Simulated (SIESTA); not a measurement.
## Nb₂O₅: 7 runs along one coordinate

System: Nb₂O₅ (C2, 7 atoms in the cell).
Method: Kohn-Sham DFT of a periodic cell, PBEsol, PseudoDojo 0.4 standard, converted to PSML, no spin polarisation (SIESTA 5.4.2).

The 7 runs differ only in the geometry, by an even scaling of the cell at fixed fractional positions. The structure derives from a Materials Project entry.

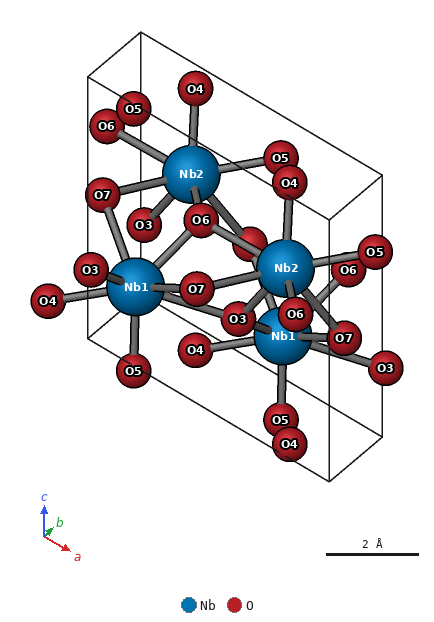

Figure 1. The structure of run 4 (ball-and-stick view of the cell 2 times as large as that of the calculation, set on its symmetry axes, seen slightly off an axis; bonded neighbours outside the cell are drawn too; atoms are numbered from 1 in the order of the input). An atom can appear more than once, as a periodic image.

## Input of run 4
```
SystemName                      Nb2O5
SystemLabel                     Nb2O5
NumberOfSpecies                 2
NumberOfAtoms                   7
%block ChemicalSpeciesLabel
  1  41 Nb
  2   8 O
%endblock ChemicalSpeciesLabel

LatticeConstant                 1.0 Ang
%block LatticeVectors
     3.0911020000    -2.6263060000     0.0000000000
     3.0911020000     2.6263060000     0.0000000000
    -2.8001590000     0.0000000000     5.1307430000
%endblock LatticeVectors
AtomicCoordinatesFormat         Fractional
%block AtomicCoordinatesAndAtomicSpecies
     0.1503020000     0.2290920000     0.2950590000  1  Nb
     0.7709080000     0.8496980000     0.7049410000  1  Nb
     0.3626840000     0.7910660000     0.3537340000  2  O
     0.7621140000     0.8840800000     0.0360490000  2  O
     0.1159200000     0.2378860000     0.9639510000  2  O
     0.2089340000     0.6373160000     0.6462660000  2  O
     0.7171400000     0.2828600000     0.5000000000  2  O
%endblock AtomicCoordinatesAndAtomicSpecies

%block kgrid.MonkhorstPack
    5   0   0  0.0
    0   5   0  0.0
    0   0   4  0.0
%endblock kgrid.MonkhorstPack
XC.Functional                   GGA
XC.Authors                      PBEsol
PAO.BasisSize                   DZP
PAO.EnergyShift                 0.003 Ry
Mesh.Cutoff                     800 Ry
OccupationFunction              FD
ElectronicTemperature           0.05 eV
MaxSCFIterations                120
SCF.MustConverge                false
SCF.Mixer.Method                Pulay
SCF.Mixer.Weight                0.25
SCF.Mixer.History               8
SCF.DM.Tolerance                5.0e-05
SCF.H.Tolerance                 1.0e-03 eV
WriteForces                     true
Charge.Mulliken                 end
%block PAO.Basis
  Nb 5
  n=4 0 2
    3.366 0.000
  n=5 0 2
    9.113 0.000
  n=4 1 2
    3.905 0.000
  n=5 1 1
    9.113
  n=4 2 2
    7.312 0.000
%endblock PAO.Basis
```

Command:
```bash
siesta < Nb2O5.fdf > Nb2O5.out 2>&1
```

Lattice vectors (Å) and fractional positions of run 4:
```
   3.091102   -2.626306    0.000000
   3.091102    2.626306    0.000000
  -2.800159    0.000000    5.130743
Nb  0.150302  0.229092  0.295059
Nb  0.770908  0.849698  0.704941
O   0.362684  0.791066  0.353734
O   0.762114  0.884080  0.036049
O   0.115920  0.237886  0.963951
O   0.208934  0.637316  0.646266
O   0.717140  0.282860  0.500000
```

Run 6 differs from it as follows:
```diff
-     3.0911020000    -2.6263060000     0.0000000000
-     3.0911020000     2.6263060000     0.0000000000
-    -2.8001590000     0.0000000000     5.1307430000
+     3.1317790595    -2.6608666212     0.0000000000
+     3.1317790595     2.6608666212     0.0000000000
+    -2.8370074230     0.0000000000     5.1982605190
```

## Results, with one run withheld

| run | volume per atom (Å³) | free energy per atom, from the lowest run given (meV) | pressure (GPa) | gap on the mesh (eV) |
| --- | --- | --- | --- | --- |
| 1 | 11.187 | 12.53 | 9.68 | 1.92 |
| 2 | 11.425 | 2.34 | 4.12 | 1.90 |
| 3 | 11.663 | 0.00 | −0.85 | 1.87 |
| 4 | 11.901 | 4.65 | −5.31 | 1.84 |
| 5 | 12.139 | 15.55 | −9.32 | 1.81 |
| 6 | 12.377 | ? | ? | ? |
| 7 | 12.615 | 53.77 | −16.14 | 1.75 |

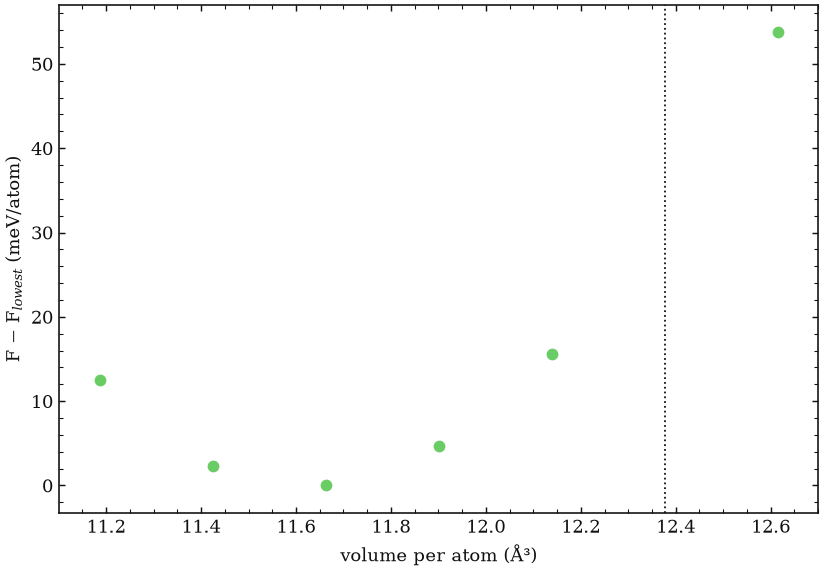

Figure 2. Free energy per atom of the runs given; the dotted line marks run 6.

Fit the runs given and predict run 6.

A cubic polynomial in V^(−2/3) (the Birch–Murnaghan form), fitted to the 6 runs given, misses them by at most 0.01 meV per atom. With x = V^(−2/3) − 0.19287 Å⁻², it reads F = 1.9906 − 2059.1 x + 5.0124e+05 x² + 3.863e+05 x³ (meV per atom). At run 6 it gives 32.13 meV per atom, and the run itself gives 32.13. The slope of the fit gives a pressure −dF/dV of −12.92 GPa there, and the run prints −12.92 GPa. The fit has its minimum at 11.620 Å³ per atom, where V d²F/dV² gives 235 GPa. Cell shape and fractional positions are held, so this is the stiffness under even scaling; the relaxed bulk modulus wasn't computed. The gap on the mesh goes, without turning, from 1.92 eV in run 1 to 1.75 eV in run 7; run 6 has 1.78 eV. These are gaps of this functional on this mesh, which can miss the band edges; they aren't the measured gap.

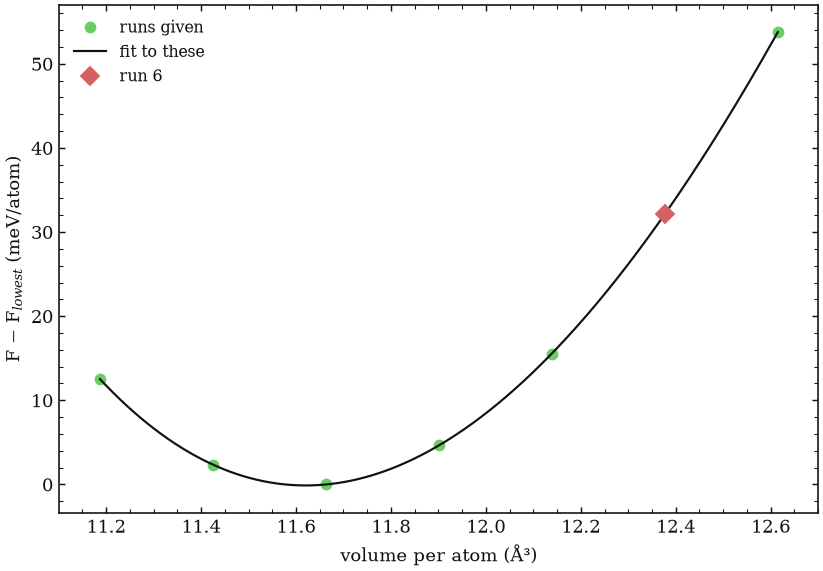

Figure 3. The fit and the withheld run.

## Some lines of the output (run 6)
```
[...]
outcell: Cell volume (Ang**3)        :     86.6368
stepf: Fermi-Dirac step function
siesta: Etot    =     -5595.846019
siesta: FreeEng =     -5595.846019
        iscf     Eharris(eV)        E_KS(eV)     FreeEng(eV)     dDmax    Ef(eV) dHmax(eV)
siesta: E_KS(eV) =            -5633.2958
siesta: E_KS - E_eggbox =     -5633.2958
siesta: Etot    =     -5633.295846
siesta: FreeEng =     -5633.295846
siesta:         Fermi =      -5.702832
siesta: Cell volume =         86.636771 Ang**3
    Orbital volume contribution        =           5.108131 eV
```

Notes: Points of doubt noted for this run: mulliken charges of long orbitals. With a small basis of atomic orbitals these values can differ much from converged plane-wave results.

Cost: 7 timed runs behind this (PBEsol single point; inputs of 7 atoms) needed 2.1 to 2.5 min of wall time each (median 2.3 min), on one thread of Arm Neoverse V1. The hosts were shared with other jobs, which can slow a run.
